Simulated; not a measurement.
Input

```
crystal:
  lattice:
    - [0.0, 2.3893274062, 6.7367013667]
    - [1.60689825, 0.0, 6.7367013667]
    - [1.60689825, 2.3893274062, 0.0]
  atoms:
    - { symbol: Hf, position: [0.0, 0.0, 0.0] }
    - { symbol: Mo, position: [0.674493, 0.674493, 0.325507] }
    - { symbol: Mo, position: [0.325507, 0.325507, 0.674493] }
hamiltonian:
  xc: pbe
  pseudopotentials: { kind: paw }
kpoints:
  mp_grid: { grid: [10, 10, 10] }
scf:
  occupations: { method: fermi_dirac, width: 0.05 }
output:
  forces: true
  stress: true
  eigenvalues: true
  write_density: true
  write_potential: true
  elf: true
  volumetric_format: npy
```

Launched as:

```sh
dft run input.yaml --threads 2 --pin off --max-ram 5120MiB --backend cpu --events-out ev --progress --plain --runs-dir out
```

Below, planes, directions and counts refer to the conventional cell (a = 3.21 Å, b = 4.78 Å, c = 13.47 Å, α = 90.00°, β = 90.00°, γ = 90.00°).

Space group Fmmm; a cell that goes back to a database of computed crystals (as listed there, or changed since), not necessarily the ambient phase; computed pressure about 3 GPa in this cell.

These are results of Kohn-Sham DFT of a periodic cell, PBE, built-in PAW, not measurements.

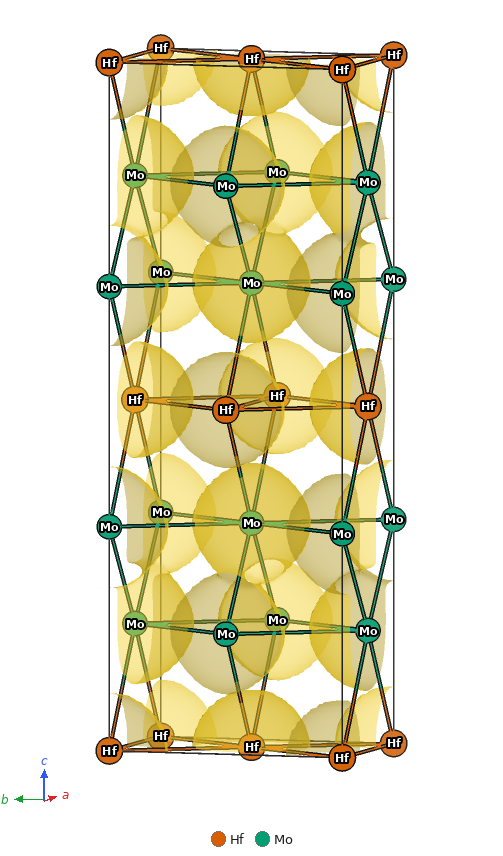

HfMo₂. Isosurface of the valence electron density at 0.4 e/Å³ (yellow), seen at an oblique angle. Sticks mark near contacts.

Question: What does this surface tell about the bonding?

Answer: At this value the density is joined into chains; it holds about 85 % of the electrons treated as valence (semicore included). It bridges the shortest Mo–Mo (2.59 Å) contacts, where the density stays above the isovalue. It is pinched off along the shortest Hf–Mo (2.85 Å), Hf–Hf (2.88 Å) and Mo–Mo (2.88 Å) contacts. On the grid the lowest density along these lines, outside the cores, is 0.49 e/Å³ (Mo–Mo, 2.59 Å), 0.29 e/Å³ (Hf–Mo, 2.85 Å), 0.25 e/Å³ (Hf–Hf, 2.88 Å) and 0.3 e/Å³ (Mo–Mo, 2.88 Å).

Question: Metal or insulator at this level of theory?

Answer: It is gapless in this calculation (a metal or semimetal).

Timing: the PBE single point behind this (3 atoms in its input) took 17 s (wall time) on 2 threads of Intel Xeon at 2.5 GHz (Skylake/Cascade Lake), with a peak memory of 0.53 GiB. The host was shared with other jobs. The program was a development build.
